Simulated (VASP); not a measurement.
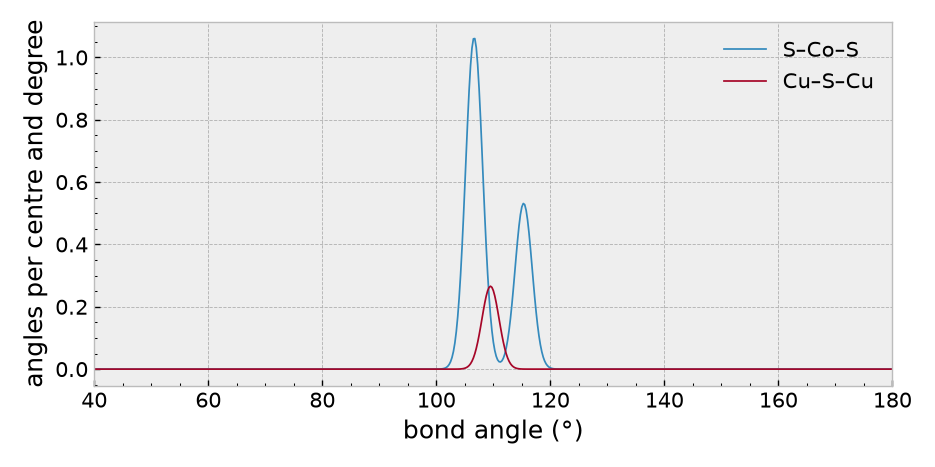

Bond-angle distributions computed from the structure of CoCu₂SiS₄; each angle is a Gaussian of σ = 1.5°. Bonds counted: Co–S up to 2.82 Å, Cu–S up to 2.89 Å. It is based on an entry of the Crystallography Open Database, as set up for an electronic-structure calculation.

Give the groups of angles for each curve.

Answer. S–Co–S: 107° (4 per centre); 115° (2 per centre)
Cu–S–Cu: 110° (1 per centre)

What coordination geometry do the angles point to, counting the bonds named above alone?

Answer. Co has 4 S neighbours in a tetrahedral arrangement (distorted).

The structure has space group I-42m (No. 121); other forms of this composition would give other results.

Time and hardware: the PBE single point behind this (8 atoms in its input) took 13 min on one MPI rank of Intel Xeon 6975P-C (Granite Rapids). The host was shared with other jobs, which can slow a run.
